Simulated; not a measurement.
Molecular dynamics of Mg9O8 (part 3 of 3)

Mg9O8 (defect cell, 17 atoms in the cell); DFT LDA, scalar-relativistic, plane waves, PAW, PAW set soft_1, no spin polarisation; cutoff 420 eV, 2×2×2 k-mesh, Fermi–Dirac smearing of 0.02 eV. The structure derives from an entry of the Crystallography Open Database. One setting was made poor on purpose. It belongs to a series of runs on one base structure; here: dynamics from the last frame of the run before.

Geometry of the input (Å; fractional positions):
```
0.0000  4.0110  4.0110
4.0110  0.0000  4.0110
4.0110  4.0110  0.0000
Mg -0.0039  0.0067  -0.0183
O  0.2185  0.2443  0.2667
Mg -0.0444  0.0241  0.5078
O  0.2072  0.2298  0.7570
Mg -0.0437  0.5247  0.0246
O  0.1729  0.7820  0.2402
Mg -0.0197  0.4605  0.5258
O  0.2202  0.7537  0.7940
Mg 0.4563  -0.0166  0.0488
O  0.7534  0.2692  0.2079
Mg 0.4727  -0.0324  0.5136
O  0.7235  0.2684  0.7653
Mg 0.4479  0.4957  0.0623
O  0.7734  0.7828  0.2161
Mg 0.6062  0.4636  0.4383
O  0.7482  0.7734  0.7362
Mg 0.1932  0.6220  0.5991
```

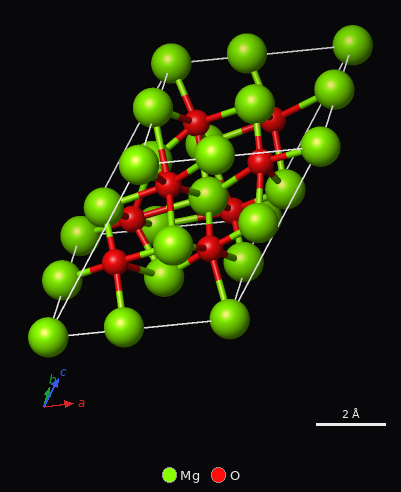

Figure 1. The geometry at step 127 of the log (ball-and-stick view of the cell of the calculation, seen at an oblique angle).

Trajectory as extended XYZ, continued:
```
17
Lattice="0.0000 4.0110 4.0110 4.0110 0.0000 4.0110 4.0110 4.0110 0.0000" Properties=species:S:1:pos:R:3:forces:R:3 step=55 time_fs=220.0 energy=-21558.75534 temperature=1529.3
Mg   -0.0530    0.0413    0.0805   -0.2997  -1.4983  -0.0225
O     1.7961    1.9523    2.1469    2.1873  -0.6632  -1.2611
Mg    1.9654    1.8911    0.2163   -0.4690   0.9716  -1.6873
O     3.7204    4.1000    2.1665    4.8768  -1.5049  -1.0830
Mg    2.4958    0.3029    1.3934    1.2245  -0.1365   0.7319
O     3.9057    2.0369    4.0945    0.9842  -1.3092  -2.0438
Mg    3.9889    1.6485    2.0142   -0.0531   1.1255   0.5014
O     5.9808    3.7143    4.1622    0.2731   1.8148  -2.3284
Mg   -0.2313    2.0021    2.0310    3.0579  -0.0417   1.3362
O     1.8487    4.0591    3.7653    0.9232   0.4326   0.7280
Mg    2.0655    3.9576    1.9117   -3.0820  -2.9807   1.6580
O     3.9432    6.0265    4.0952   -0.1479  -1.5416   0.7173
Mg    1.9690    2.1286    4.0101   -1.2025  -0.7106   0.1034
O     4.2726    3.8038    6.0879   -3.1260   2.0306  -1.0625
Mg    4.1292    3.8963    3.9222   -1.8589   2.6180   2.9539
O     6.0456    5.7051    5.9700   -2.8927   0.3203  -0.0517
Mg    5.3373    3.1789    2.4510   -0.3951   1.0734   0.8102
17
Lattice="0.0000 4.0110 4.0110 4.0110 0.0000 4.0110 4.0110 4.0110 0.0000" Properties=species:S:1:pos:R:3:forces:R:3 step=73 time_fs=292.0 energy=-21558.66224 temperature=1776.4
Mg   -0.0928   -0.0065   -0.0136   -0.2479  -0.6580   0.1500
O     1.9946    2.0310    2.0057    0.1663   0.7113   0.3026
Mg    2.0536    1.7486   -0.0641   -1.6125   1.9494   0.1347
O     3.8090    4.0602    2.2794   -1.8949   0.7899  -2.4056
Mg    2.4174    0.3820    1.5215    1.2016   0.3875  -0.4626
O     3.9461    1.8798    3.7494    0.7161   0.4783   1.6771
Mg    3.9507    1.9487    1.8039   -1.6290   0.5224   3.0086
O     5.9326    3.6216    4.2785    0.7886   1.9687  -1.7140
Mg    0.1194    2.0147    2.1103   -0.2577  -0.5671  -0.7084
O     1.8606    3.8829    3.8117    0.6980  -0.1061   1.0790
Mg    2.0294    4.1777    2.0131   -0.6954  -6.9486  -0.1081
O     3.9246    5.7499    4.0640    0.0885   0.7953  -1.6868
Mg    1.7874    1.8726    4.2082    2.4939   0.6506  -2.8608
O     4.1896    4.0057    5.8800   -1.2317  -0.2364   1.9756
Mg    3.8782    3.7717    4.1031    0.2906  -0.6802  -1.0044
O     6.2130    5.8358    6.0650   -0.4350   3.4711  -0.0728
Mg    5.2885    3.3556    2.5815    1.5605  -2.5282   2.6958
17
Lattice="0.0000 4.0110 4.0110 4.0110 0.0000 4.0110 4.0110 4.0110 0.0000" Properties=species:S:1:pos:R:3:forces:R:3 step=91 time_fs=364.0 energy=-21559.29447 temperature=2386.5
Mg    0.0469   -0.1783   -0.1038   -0.5907   2.4241   0.9534
O     1.9355    2.0901    1.9036   -0.1417  -0.6533   0.9709
Mg    2.2988    1.9784    0.1859    0.7698  -1.2298  -3.7369
O     3.7132    3.8845    2.1773    0.3969  -0.2957  -1.3883
Mg    2.1921    0.2162    1.5678   -0.4295  -2.2655   2.3840
O     3.9324    1.9276    3.9426    0.8237  -0.5709   0.2214
Mg    3.8303    1.8099    1.9144    1.7803   0.3324   0.0738
O     6.0664    3.9623    4.2126    0.6069   0.0116  -0.6818
Mg    0.0561    1.7567    1.8372   -1.8895   0.9131   1.0207
O     2.0037    3.9820    3.8720   -0.5254  -0.0198  -0.8498
Mg    1.8600    3.9238    2.0221    0.3833   2.2422   0.4855
O     4.2547    6.0490    3.8389   -1.8155   0.0611   0.3609
Mg    2.0824    2.0558    3.7450   -0.1211  -0.9831   2.8311
O     3.9613    3.8281    6.0023    0.7964  -0.1612  -0.1654
Mg    4.1193    4.2632    4.1084   -3.3157   1.2423   1.9022
O     5.8710    5.9132    6.0847    1.5193  -1.0805  -1.1811
Mg    5.0326    3.0643    3.0526    1.7523   0.0328  -3.2006
17
Lattice="0.0000 4.0110 4.0110 4.0110 0.0000 4.0110 4.0110 4.0110 0.0000" Properties=species:S:1:pos:R:3:forces:R:3 step=109 time_fs=436.0 energy=-21557.57295 temperature=1778.8
Mg    0.2431   -0.1727   -0.1703    0.0265   3.5232   0.1690
O     2.0872    2.1761    2.1986   -0.1956  -2.0149  -3.6154
Mg    1.9401    2.0325    0.1214    3.3712  -4.3984   3.9315
O     4.1331    4.1931    1.6970    0.0446  -1.8223   2.1672
Mg    2.1661    0.1001    1.9960    0.3203  -0.1313  -2.2321
O     3.9798    1.8095    4.0040   -1.2071  -2.7906   1.6240
Mg    3.8547    1.7627    1.7078    0.1649  -1.0261   0.9034
O     6.2332    3.8041    3.9855    0.1375   2.0151  -1.0500
Mg    0.0985    2.0957    2.0030   -0.6046  -3.3500  -0.6609
O     2.1298    3.6286    3.8041   -2.5640   1.0561   1.0881
Mg    2.1766    4.0403    1.8654   -0.1699   0.0927   1.0353
O     4.0678    6.1287    3.9764    0.2568  -1.4464  -1.5153
Mg    1.9930    1.7424    3.9187    0.7956   0.8785   2.3666
O     4.2911    3.7967    5.8498   -1.6945   4.1193   0.3126
Mg    3.6437    4.3843    3.9940    0.4525   0.4785   1.5821
O     5.8574    6.0268    6.2503    2.7808  -1.9452  -4.0216
Mg    4.7175    2.9528    3.0702   -1.9151   6.7617  -2.0845
17
Lattice="0.0000 4.0110 4.0110 4.0110 0.0000 4.0110 4.0110 4.0110 0.0000" Properties=species:S:1:pos:R:3:forces:R:3 step=127 time_fs=508.0 energy=-21557.17510 temperature=1629.9
Mg    0.0113    0.0114    0.0368   -0.3896  -1.3416  -0.6107
O     2.0300    1.9150    1.6604   -0.7159  -0.2507   1.6423
Mg    2.3897    1.6840   -0.2266    1.8683   1.1138   1.9804
O     3.8907    3.8661    2.2127    0.4350   1.2038  -1.8994
Mg    2.1550    0.0709    1.8494   -2.2520   0.7216  -0.4589
O     3.8277    1.8704    3.6984   -0.1440   0.1175   3.0419
Mg    3.8451    1.8259    1.9471    1.3605   1.7343  -1.2732
O     6.0456    4.3686    4.0775    0.7944   1.3827  -3.6363
Mg    0.0427    1.7493    1.6004    0.1093   1.7299   2.0930
O     2.1772    4.0095    3.8193   -3.0365  -0.6936   0.4333
Mg    1.9032    3.8127    1.6791    0.2205   0.0117   4.5547
O     4.2310    6.0672    4.1040   -3.9735  -0.6371  -0.8040
Mg    1.9220    2.3239    3.9887    2.4906  -5.2144  -0.5427
O     3.8667    3.9662    6.1931    2.7843  -1.0810  -1.2658
Mg    3.8699    4.1218    4.3032    1.7498   0.9088  -0.2276
O     6.0264    5.8890    6.0755   -0.1917   1.4400  -2.3622
Mg    5.1446    3.0826    3.2784   -1.1093  -1.1457  -0.6646
17
Lattice="0.0000 4.0110 4.0110 4.0110 0.0000 4.0110 4.0110 4.0110 0.0000" Properties=species:S:1:pos:R:3:forces:R:3 step=145 time_fs=580.0 energy=-21556.75201 temperature=1398.1
Mg    0.0841    0.2196    0.0704   -1.4075  -2.3029  -0.2116
O     1.8336    2.0416    2.0400    2.8021  -0.0188   0.9120
Mg    2.0822    1.5888    0.2881   -0.3493  -0.8509  -1.1671
O     3.9967    3.9016    1.9936    1.2940  -0.0919  -0.0224
Mg    2.1953   -0.0970    1.9689    1.4725   1.9741   0.0466
O     4.0509    2.1113    4.1974   -2.1313  -0.0189   1.6594
Mg    3.6479    2.2071    1.3748   -0.2716  -1.5999  -0.3144
O     5.9185    3.8226    4.1023    2.1843   0.3976  -2.1274
Mg    0.0504    2.1574    1.9451   -1.0573   1.1192  -0.4771
O     1.8701    3.7103    3.9951    0.7018   2.7045  -0.2293
Mg    2.1052    4.1149    1.9058   -2.4960  -2.2025   2.7755
O     4.0404    5.9057    3.6163   -0.1586   3.4722   4.0804
Mg    2.1146    1.9497    4.0448   -0.6604  -0.7417  -4.2867
O     4.1195    4.5586    6.3405    0.0949  -0.2897  -2.4308
Mg    4.1455    4.2269    3.8859   -2.0550  -3.5604   1.9989
O     6.1301    5.9080    5.7835    3.4072   0.7991  -0.4978
Mg    4.9475    2.3100    2.8231   -1.3697   1.2109   0.2918
17
Lattice="0.0000 4.0110 4.0110 4.0110 0.0000 4.0110 4.0110 4.0110 0.0000" Properties=species:S:1:pos:R:3:forces:R:3 step=164 time_fs=656.0 energy=-21557.20252 temperature=1569.0
Mg   -0.0619   -0.0412   -0.3264    1.0346  -0.9308   4.9181
O     1.8815    2.0891    2.3078    0.6465  -0.1420  -2.7034
Mg    1.7552    1.7515    0.0087    1.2427  -0.1950   0.5624
O     4.0822    3.9764    1.7568   -0.4532   1.0638   0.9004
Mg    2.0411    0.0984    1.9527    1.5960   0.6178  -0.2409
O     4.0559    2.1397    4.0919    1.0862  -0.0380  -0.6718
Mg    3.3500    1.9816    1.3160   -6.6509   0.0507   0.0479
O     6.1474    4.0178    4.1676   -0.4507  -0.1710  -1.1476
Mg    0.1128    1.8000    2.4007   -1.2495   1.0474  -2.5313
O     2.0476    3.8472    4.0227   -0.9738   1.5232   0.2260
Mg    2.1200    4.1184    2.1835   -0.0111  -0.6342  -2.1291
O     4.4822    5.9487    4.1822    3.7784   1.9751  -2.0967
Mg    2.3063    2.0081    4.0345   -1.3807  -0.3631   2.2823
O     4.0643    4.3056    6.0004    0.6391   0.7298  -0.9188
Mg    4.2523    4.1266    4.1319   -1.2621  -2.2402   0.7291
O     6.4160    6.2463    5.9666   -0.5265  -0.8845   0.5595
Mg    4.6959    2.4317    2.3240    2.9349  -1.4089   2.2138
17
Lattice="0.0000 4.0110 4.0110 4.0110 0.0000 4.0110 4.0110 4.0110 0.0000" Properties=species:S:1:pos:R:3:forces:R:3 step=182 time_fs=728.0 energy=-21557.76646 temperature=1820.3
Mg    0.1767    0.0439    0.0623   -0.6365  -0.0941   0.2838
O     2.0135    2.1938    2.2963    0.6870   0.5532   2.5167
Mg    1.8362    1.4544   -0.5657   -1.6417   2.3904  -1.4136
O     4.2440    4.2047    1.8441   -0.1530  -0.0519   5.1153
Mg    2.2105   -0.1364    2.3529   -0.4789   2.7140  -0.2278
O     4.1971    2.0298    4.2501   -0.0919   1.3621  -2.3838
Mg    2.8657    1.6650    0.9495    1.4552   2.1752   1.1182
O     6.2686    4.1074    4.2150   -0.9099   0.3672  -3.5066
Mg    0.1310    2.2578    2.2369    0.3784  -3.6527  -0.4906
O     2.2609    4.1374    4.4716   -0.5479  -4.3419  -0.2754
Mg    2.0615    4.0880    1.9105    3.1638  -1.9179   0.5701
O     4.4225    6.2304    4.3999    0.7929  -0.9867  -1.6884
Mg    2.2124    2.0122    4.1314    1.3777   1.5061  -0.7431
O     4.2419    4.1006    6.0184   -1.9536   2.0550   1.6865
Mg    4.2357    4.0993    4.0978    0.5163  -0.9175  -1.2507
O     6.2932    6.1713    5.9163   -1.1533  -1.4937   0.1163
Mg    4.3384    2.3931    2.2471   -0.8044   0.3332   0.5733
17
Lattice="0.0000 4.0110 4.0110 4.0110 0.0000 4.0110 4.0110 4.0110 0.0000" Properties=species:S:1:pos:R:3:forces:R:3 step=200 time_fs=800.0 energy=-21556.71300 temperature=1302.4
Mg    0.0019    0.0509    0.3067    0.6441  -0.4078  -2.0263
O     2.1423    2.1512    1.9920    2.1661  -0.2364  -1.1201
Mg    1.2546    1.7711   -0.3185   -0.4622   0.0166  -1.8290
O     4.1817    4.1446    2.0361    1.1579  -0.5641   3.3250
Mg    2.2690    0.0704    2.3533    0.0170   1.3694  -1.2992
O     3.8250    2.0749    4.3806    2.6682   0.1617   3.6270
Mg    2.9543    1.3451    0.2388    5.6561   3.0290   1.9331
O     6.2907    4.3367    4.2353   -2.5131  -0.6402   0.2690
Mg    0.3397    2.0663    2.2829   -2.0999  -0.3526  -3.8260
O     1.9234    4.1098    4.1350   -1.7113  -3.7081   1.0559
Mg    2.2769    4.1513    2.1954    0.9661  -0.6089  -1.1213
O     4.4088    6.2614    3.9551    1.1929   0.7340   3.5920
Mg    2.2851    2.2071    3.9144   -5.0475   0.8715  -0.1525
O     4.4224    4.1980    6.5420   -1.2172   1.3706  -3.1453
Mg    4.5582    3.7545    4.5218   -0.3846   1.6549  -0.1564
O     6.3890    6.2808    6.3960   -0.5417  -2.5547  -0.8811
Mg    4.3643    2.2092    1.7565   -0.4909  -0.1350   1.7554
```

Results in brief:

- outcome: finished
- mean temperature over the second half: 1806 K
- trajectory: 200 steps, 800 fs
- ensemble: nvt_nose_hoover
- temperature in the input: 1680.0 K
- time step: 4 fs
- electrons treated: 138
- potential energy (free energy of the electrons) (last step): −21556.7130 eV
- Fermi energy (last step): 17.258 eV
- largest force (length of the vector) (last step): 6.701 eV/Å
- hardware: 1 thread of Arm Neoverse V2, 24 GiB of memory available, shared host
- wall time: 13 min
- peak memory: 0.42 GiB

Warnings of the run: the PAW datasets were made with another functional. The time step is long for the lightest atoms at this temperature, so the integration is inaccurate. The input asks for low accuracy. The k-point mesh may be coarse for a cell of this size, so the results may not be converged.
